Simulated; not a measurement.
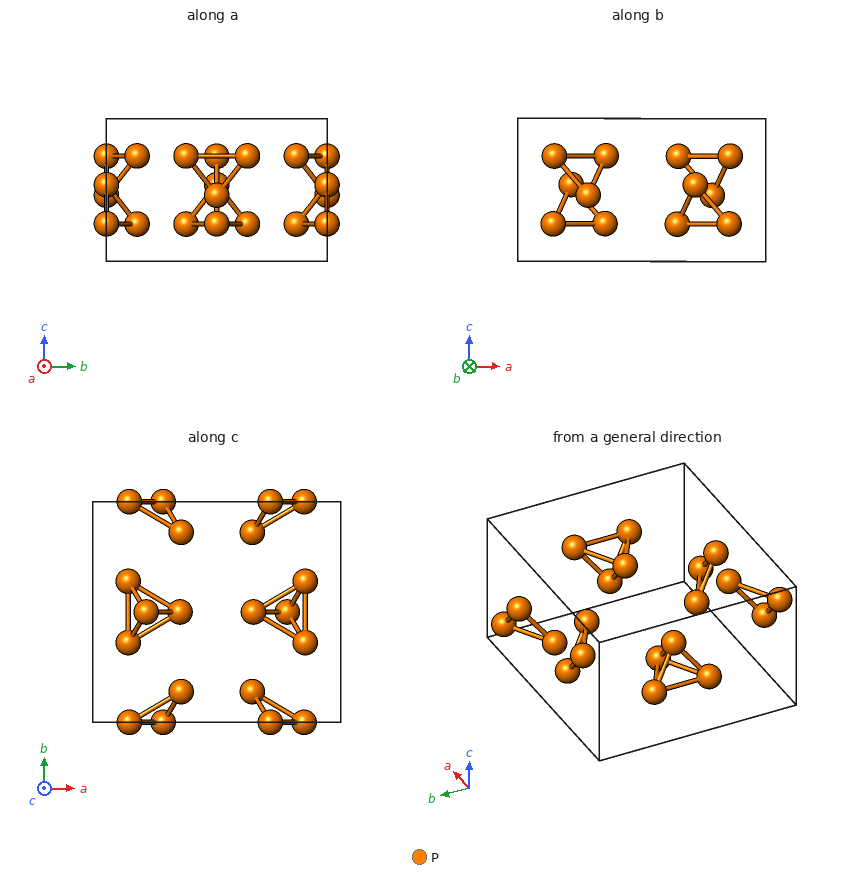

The image is a ball-and-stick drawing of a crystal, viewed along the a axis, along the b axis, along the c axis and from a general direction. The conventional unit cell is drawn as a box.

The cell is given by a = 9.654 Å, b = 8.581 Å, c = 5.557 Å, α = 90.00°, β = 90.15°, γ = 90.00°.

### Give the number of atoms in the outlined cell.

16 (phosphorus), counting shared atoms by their share.

### To which lattice type does it belong?

Base-centred monoclinic.

### Which of the 230 space groups is it?

C2/m (No. 12), with P on 4i, P on 4i and P on 8j.

### Give the coordination environment of P.

Three P in a trigonal pyramidal arrangement at about 2.0 to 2.4 Å.

### Does the bonding give isolated units, chains, sheets or a framework?

The bonds build separate P4 groups.

The initial geometry was a structure listed in the Materials Project. The cell was then strained or its atoms displaced on purpose. It was run through an electronic-structure code as a DFT input.

At this level of theory the run's own cell isn't at rest (force components up to 6.5 eV/Å), so its distances can differ from those at equilibrium, the more so the softer the solid.

Run time: the r2SCAN single point behind this (8 atoms in its input) needed 12 s on 2 threads of AMD EPYC 7R32 (Zen 2), with a peak memory of 0.99 GiB. Command: `dft run input.yaml --threads 2 --pin off --max-ram 5120MiB --backend cpu --events-out ev --progress --plain --runs-dir out`. The host was shared, so the time is rough. The program was a development build.
